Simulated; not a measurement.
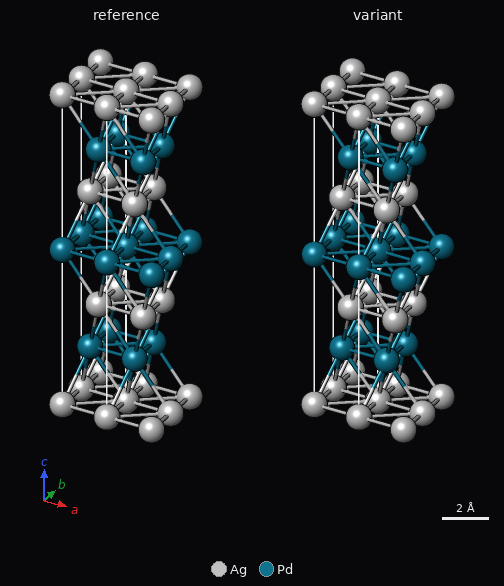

Left: solid AgPd (set up in R-3m). Right: the same structure after one change, at the same scale. The picture is a ball-and-stick view of the cell of the calculation, repeated 2 × 2 × 1 with one cell outlined, seen slightly off an axis.

Computed with an electronic-structure code, DFT PBE, scalar-relativistic, plane waves, PAW. Set-up: plane-wave cutoff 420 eV; k-point mesh 15 × 15 × 4; occupations gaussian; smearing width 0.1 eV; no spin polarisation.

**What was changed?**

Strain along c alone, −3.0 %, is applied. Symmetry leaves the atoms no freedom, so this is a single point.

**What does the change do?**

Energy change: +11.0 meV per atom. The pressure goes from 0.0 to 4.4 GPa. The principal stresses (compression positive) are 7.4 GPa along c and 2.9 GPa across it. All forces vanish by symmetry. Both are metals. Some distances before and after: Ag–Pd 2.856 → 2.799 Å. The space group stays R-3m (No. 166).

Run times: two of the runs behind this (PBE single point; inputs of 6 atoms) needed 31 s of wall time each, on one thread (processor not recorded). The program was a development build.
